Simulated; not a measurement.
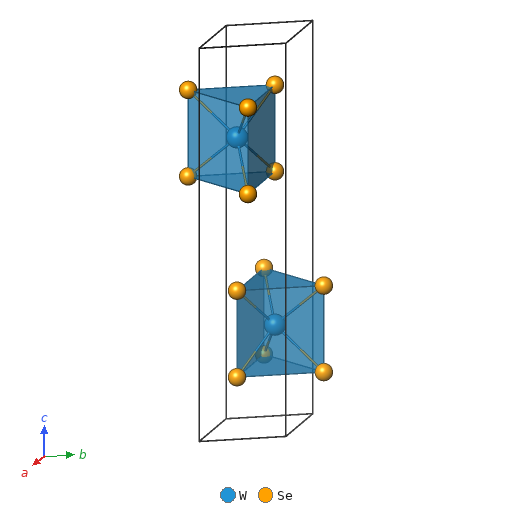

System: WSe₂, space group P6_3/mmc (No. 194). The picture shows the cell.

Starting cell:
```yaml
crystal:
  lattice:
    - [3.32069, 0.00000, 0.00000]
    - [-1.66035, 2.87581, 0.00000]
    - [0.00000, 0.00000, 15.25733]
  atoms:
    - { symbol: W, position: [0.33333, 0.66667, 0.25000] }
    - { symbol: W, position: [0.66667, 0.33333, 0.75000] }
    - { symbol: Se, position: [0.33333, 0.66667, 0.64002] }
    - { symbol: Se, position: [0.66667, 0.33333, 0.14002] }
    - { symbol: Se, position: [0.33333, 0.66667, 0.85998] }
    - { symbol: Se, position: [0.66667, 0.33333, 0.35998] }
```

Displacement pattern for amplitude 1 (x, y, z for each atom, in the order of the cell):
```csv
atom,x,y,z
W1,-0.61,-0.61,0.00
W2,0.00,0.00,0.00
Se3,0.00,0.00,0.00
Se4,0.71,0.71,0.00
Se5,0.00,0.00,0.00
Se6,0.71,0.71,0.00
```

Computed with an electronic-structure code: a normal mode of the cell frozen into a crystal at growing amplitude, by plane-wave density functional theory with PAW datasets, free energies less that of the undisturbed cell, pressure positive in compression; scalar-relativistic. Level: PBE, no spin polarisation.

- wave cutoff: 420 eV
- k mesh: 12×12×2
- occupations: Gaussian
- smearing width: 0.05 eV
- k shift: (0, 0, 0) (mesh steps)
- start: relaxed

What does the calculation give for the energy change, force along the mode and pressure against mode amplitude? The mode amplitude takes the values −0.20, −0.10, 0.00, 0.05, 0.15, 0.20 Å.

The energy rises on both sides of the starting structure, which is therefore the lowest of these points. The energy change is 1109.7 meV/cell at mode amplitude −0.20 Å and 1239.3 meV/cell at 0.20 Å; the lowest computed point is at mode amplitude 0.00 Å (0.0 meV/cell), and no other minimum shows among the points. The force along the mode falls from 10.1 eV/Å at mode amplitude −0.20 Å to −12.2 eV/Å at 0.20 Å, and changes sign near 0.00 Å. The pressure goes from 2.628 GPa at mode amplitude −0.20 Å to 3.408 GPa at 0.20 Å, not monotonically, with a low of 0.021 GPa at 0.00 Å.

```
mode amplitude, largest move (Å)  energy change (meV/cell)  force along the mode (eV/Å)  pressure (GPa)
                           -0.20                    1109.7                         10.1           2.628
                           -0.10                     296.8                          5.8           0.736
                            0.00                       0.0                          0.0           0.021
                            0.05                      77.7                         -3.1           0.219
                            0.15                     701.2                         -9.3           1.890
                            0.20                    1239.3                        -12.2           3.408
```

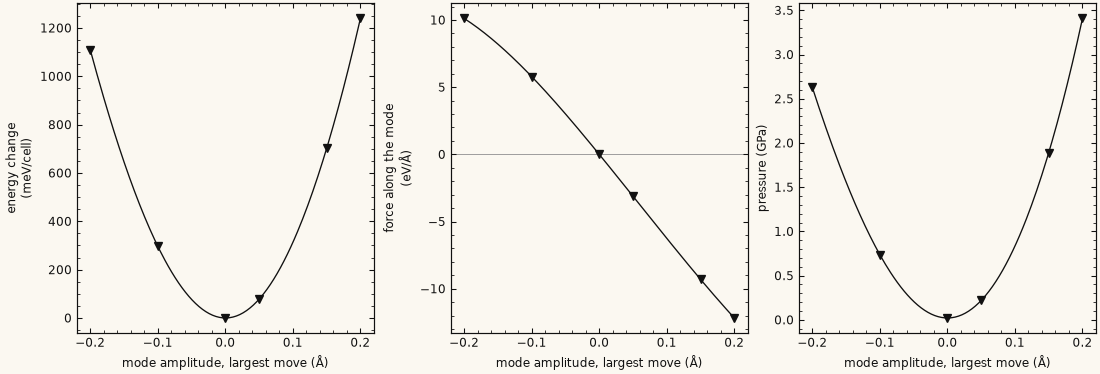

Timing: 6 of the runs behind this (PBE single point; inputs of 6 atoms) took 4 to 32 s of wall time each (median 28 s), on 2 threads of Intel Xeon 6975P-C (Granite Rapids). Launch command: `dft run input.yaml --threads 2 --pin off --max-ram 5120MiB --backend cpu --events-out ev --progress --plain --runs-dir out`. The hosts were shared, and the program was a development build.
